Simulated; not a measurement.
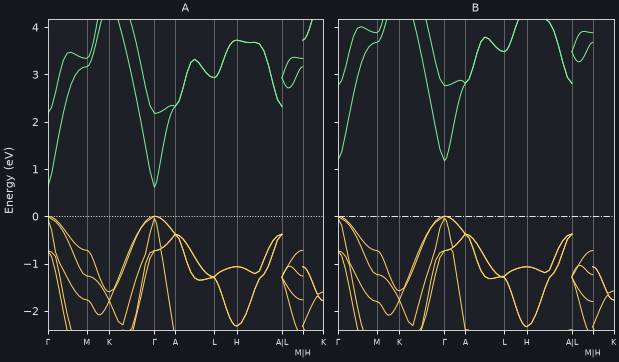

Band structures of two compounds with space group P6_3mc and 4 atoms in the cell that differ in one element, each in its own cell. Zero is the valence-band top, or the Fermi level for a metal. Computed with an electronic-structure code: DFT, PBE, plane waves, PAW, no spin polarisation.

Q: Which panel is which compound? They are CdS and CdSe.

A: A is CdSe; B is CdS. Gaps along the path: CdS 1.17 eV (direct), at 25.4 Å³ per atom; CdSe 0.61 eV (direct), at 28.9 Å³ per atom. Going from S to the heavier Se narrows the gap by 0.56 eV.

Of two timed runs behind this (PBE band structure; inputs of 4 atoms), the shorter took 26 s of wall time and the longer 44 s, on 2 threads (processor not recorded). The program was a development build.
